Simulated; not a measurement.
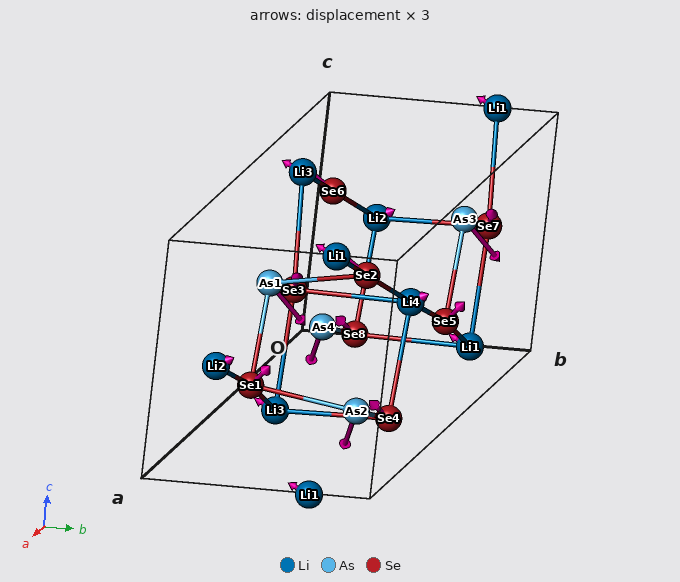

Crystal: LiAsSe₂, coordinates from a relaxation with the program, DFT, PBE, plane waves, PAW. The structure has space group Cc (No. 9), but lies close to a more symmetric one; the arrows, set on the atoms' surfaces, show each atom's displacement from its place in that idealised structure, magnified. Symmetry computed with spglib at a tolerance of 0.002 Å; standard conventional cell.

```
CELL_PARAMETERS angstrom
12.56526 0.00000 0.00000
0.00000 5.57228 0.00000
-2.15541 0.00000 5.17138
ATOMIC_POSITIONS crystal
Li 0.99874 0.73376 0.99386
Li 0.99874 0.26624 0.49386
As 0.71397 0.28039 0.66601
As 0.71397 0.71961 0.16601
Se 0.75726 0.27583 0.26380
Se 0.75726 0.72417 0.76380
Se 0.51145 0.26256 0.51103
Se 0.51145 0.73744 0.01103
Li 0.49874 0.23376 0.99386
Li 0.49874 0.76624 0.49386
As 0.21397 0.78039 0.66601
As 0.21397 0.21961 0.16601
Se 0.25726 0.77583 0.26380
Se 0.25726 0.22417 0.76380
Se 0.01145 0.76256 0.51103
Se 0.01145 0.23744 0.01103
```

Which is the most symmetric group that a search with looser tolerances finds (in steps up to 1 Å, at an angle tolerance of 8°, moving no atom by more than 0.6 Å)?

Answer. P4/mmm (No. 123), tetragonal, found at a tolerance of 1.00 Å. The actual group is a subgroup of index 16: the point group loses a factor 8 (4/mmm to m) and the translations a factor 2.

How large is the distortion?

Answer. Largest displacements (atoms of each element counted in list order): As3 0.46 Å, As4 0.46 Å, As1 0.46 Å, As2 0.46 Å; root mean square 0.28 Å; the largest principal strain of the cell against the idealised metric is 3.4 %.

Run time: the PBE relaxation behind this (8 atoms in its input) took 3.1 min of wall time on 2 threads (processor not recorded). The command was `dft run input.yaml --threads 2 --pin off --max-ram 18432MiB --backend cpu --events-out ev --progress --plain --runs-dir out`. The program was a development build.
